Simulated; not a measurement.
Read the following structure.

```cif
data_structure
_symmetry_space_group_name_H-M 'F m -3 m'
_symmetry_Int_Tables_number 225
_cell_length_a 4.0934
_cell_length_b 4.0934
_cell_length_c 4.0934
_cell_angle_alpha 90.000
_cell_angle_beta 90.000
_cell_angle_gamma 90.000
_cell_volume 68.59
loop_
_atom_site_label
_atom_site_type_symbol
_atom_site_symmetry_multiplicity
_atom_site_Wyckoff_symbol
_atom_site_fract_x
_atom_site_fract_y
_atom_site_fract_z
_atom_site_occupancy
Ta1 Ta 4 a 0.00000 0.00000 0.00000 1
```

Describe what this structure looks like.

Answer. The element is tantalum. Space group Fm-3m (No. 225), lattice face-centred cubic. The prototype is face-centred cubic (Cu type). The cell holds four atoms. Ta is surrounded by twelve Ta in a cuboctahedral arrangement at 2.89 Å. The bonds build a three-dimensional framework.

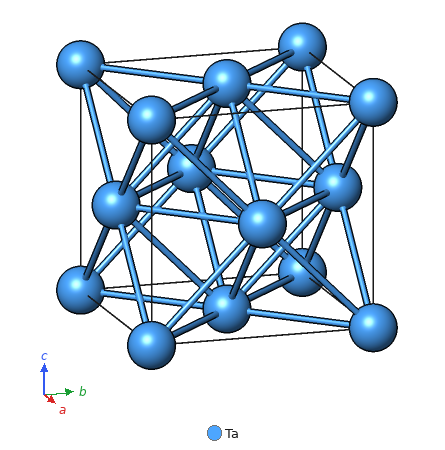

A ball-and-stick rendering, viewed slightly off an axis. The lines enclose the conventional unit cell; boundary atoms appear with their images. Colours: tantalum blue.

Starting structure: a structure as deposited in the Crystallography Open Database. The cell was then strained or its atoms displaced on purpose. It went into a calculation with the program.

At this level of theory the run's own cell isn't at rest (compressed, at 14 GPa), so its distances can differ from those at equilibrium, the more so the softer the solid.

Run time: the PBEsol single point behind this took 5.1 s (wall time) on one thread of Intel Xeon at 2.5 GHz (Skylake/Cascade Lake), with a peak memory of 0.35 GiB. Launch command: `dft run input.yaml --threads 1 --pin off --max-ram 2560MiB --backend cpu --events-out ev --progress --plain --runs-dir out`. The host was shared, and the program was a development build.
